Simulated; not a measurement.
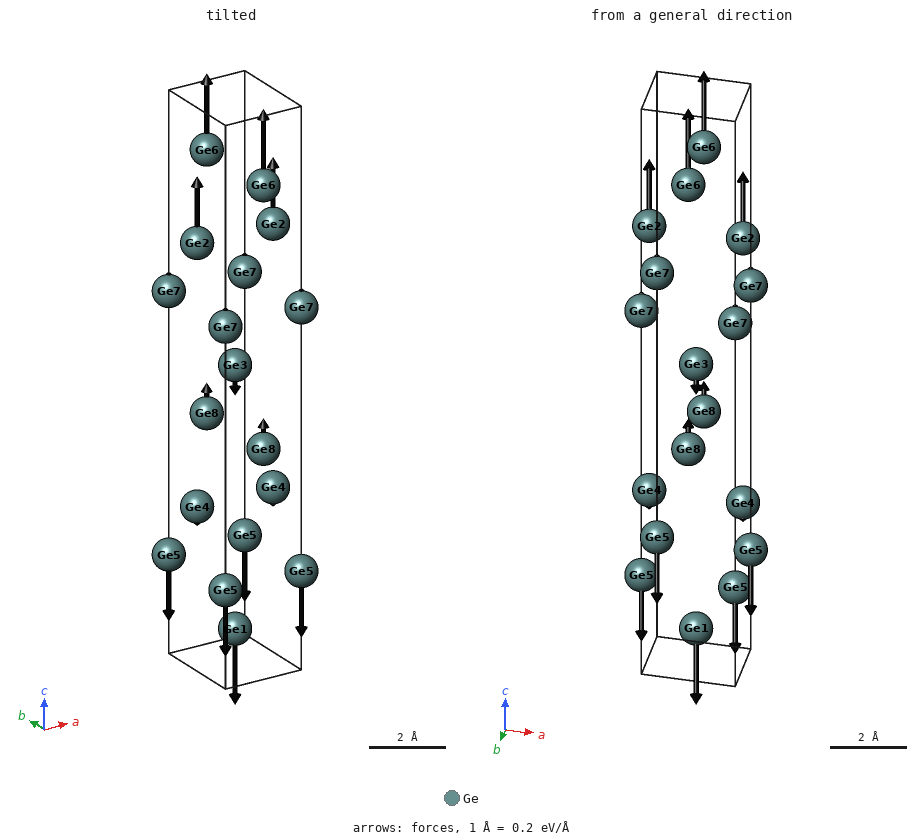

We look at a spheres-only model of the crystal slightly off an axis and from a general direction. Thin lines show the simulation cell, with boundary atoms drawn in all their periodic places. The arrows are the computed forces on the atoms.

System: Ge. Calculation details: unnamed code, DFT PBEsol, scalar-relativistic, plane waves, PAW; plane waves up to 420 eV, a 22×16×4 sampling of the Brillouin zone, Gaussian smearing of 0.15 eV, no spin polarisation.

### Are the forces small enough to call this converged?

No. The atoms still feel forces of up to about 0.33 eV/Å, far above a usual threshold of 0.01 to 0.03 eV/Å.

### Identify the atom with the maximum force.

Ge1 and Ge6, about 0.33 eV/Å.

The cell started as a structure listed in the Materials Project. The crystal was then opened or pressed together across a cut. The program was used for an electronic-structure calculation on it.

Run time: the PBEsol single point behind this (8 atoms in its input) needed 63 s of wall time on 2 threads of AMD EPYC 9R45 (Zen 5), with a peak memory of 3.2 GiB. The host was shared with other jobs. The program was a development build.
